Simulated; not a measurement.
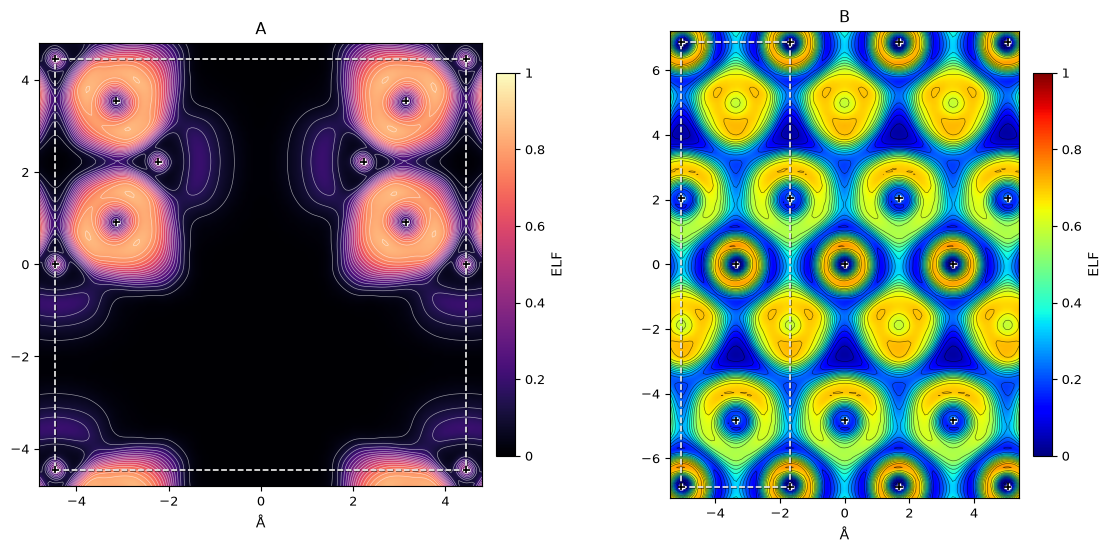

The ELF of 2 systems, each on a plane through atoms (crosses mark nuclei in the plane).

Level of theory: DFT LDA, scalar-relativistic, plane waves, PAW.

System 1: SiO$_{2}$, the (100) plane of the conventional cell. Space group Im-3m; a cell that goes back to a database of computed crystals (as listed there, or changed since), not necessarily the ambient phase.

```cif
data_structure
_symmetry_space_group_name_H-M 'P 1'
_symmetry_Int_Tables_number 1
_cell_length_a 8.9112
_cell_length_b 8.9112
_cell_length_c 8.9112
_cell_angle_alpha 90.000
_cell_angle_beta 90.000
_cell_angle_gamma 90.000
_cell_volume 707.64
loop_
_atom_site_label
_atom_site_type_symbol
_atom_site_fract_x
_atom_site_fract_y
_atom_site_fract_z
_atom_site_occupancy
Si1 Si 0.25000 0.50000 0.00000 1
Si2 Si 0.75000 0.00000 0.50000 1
Si3 Si 0.25000 0.00000 0.50000 1
Si4 Si 0.75000 0.50000 0.00000 1
Si5 Si 0.50000 0.00000 0.25000 1
Si6 Si 0.00000 0.50000 0.75000 1
Si7 Si 0.00000 0.50000 0.25000 1
Si8 Si 0.50000 0.00000 0.75000 1
Si9 Si 0.50000 0.25000 0.00000 1
Si10 Si 0.00000 0.75000 0.50000 1
Si11 Si 0.00000 0.25000 0.50000 1
Si12 Si 0.50000 0.75000 0.00000 1
O1 O 0.64770 0.00000 0.35230 1
O2 O 0.14770 0.50000 0.85230 1
O3 O 0.14770 0.14770 0.50000 1
O4 O 0.64770 0.64770 0.00000 1
O5 O 0.64770 0.35230 0.00000 1
O6 O 0.14770 0.85230 0.50000 1
O7 O 0.35230 0.00000 0.35230 1
O8 O 0.85230 0.50000 0.85230 1
O9 O 0.14770 0.50000 0.14770 1
O10 O 0.64770 0.00000 0.64770 1
O11 O 0.00000 0.64770 0.35230 1
O12 O 0.50000 0.14770 0.85230 1
O13 O 0.00000 0.35230 0.35230 1
O14 O 0.50000 0.85230 0.85230 1
O15 O 0.35230 0.64770 0.00000 1
O16 O 0.85230 0.14770 0.50000 1
O17 O 0.00000 0.35230 0.64770 1
O18 O 0.50000 0.85230 0.14770 1
O19 O 0.50000 0.14770 0.14770 1
O20 O 0.00000 0.64770 0.64770 1
O21 O 0.35230 0.35230 0.00000 1
O22 O 0.85230 0.85230 0.50000 1
O23 O 0.35230 0.00000 0.64770 1
O24 O 0.85230 0.50000 0.14770 1
```

System 2: Ta$_{5}$As$_{4}$, the (11̄0) plane of the conventional cell. Space group I4/m; computed without spin polarisation.

```
Ta As
1.0
     9.71802    0.00000    0.00000
     0.00000    9.71802    0.00000
     0.00000    0.00000    3.36663
Ta As
10 8
Direct
  0.00000 0.00000 0.00000
  0.50000 0.50000 0.50000
  0.30568 0.63177 0.00000
  0.80568 0.13177 0.50000
  0.13177 0.19432 0.50000
  0.63177 0.69432 0.00000
  0.69432 0.36823 0.00000
  0.19432 0.86823 0.50000
  0.36823 0.30568 0.00000
  0.86823 0.80568 0.50000
  0.05177 0.71367 0.00000
  0.55177 0.21367 0.50000
  0.21367 0.44823 0.50000
  0.71367 0.94823 0.00000
  0.94823 0.28633 0.00000
  0.44823 0.78633 0.50000
  0.28633 0.05177 0.00000
  0.78633 0.55177 0.50000
```

**Which map belongs to which system?**

Panel A is system 1, SiO$_{2}$: the plane holds Si and O. Si–O (1.60 Å): the ELF peaks at about 0.85 between the atoms, as expected for a polar covalent bond. Panel B is system 2, Ta$_{5}$As$_{4}$: the plane holds Ta and As. Ta–As (2.65 Å): the ELF is about 0.35 at the midpoint.

Wall times: LDA single point (18 atoms), 23 s on 4 threads of virtual AMD Turin (Zen 5); LDA cell relaxation (9 atoms), 12 min on 4 threads of Intel Xeon at 2.5 GHz (Skylake/Cascade Lake). Launch command of the longer: `dft run input.yaml --threads 4 --pin off --max-ram 12288MiB --backend cpu --events-out ev --progress --plain --runs-dir out`. The times give a sense of scale, and aren't a controlled comparison. The hosts were shared, so the times are rough. The program was a development build.
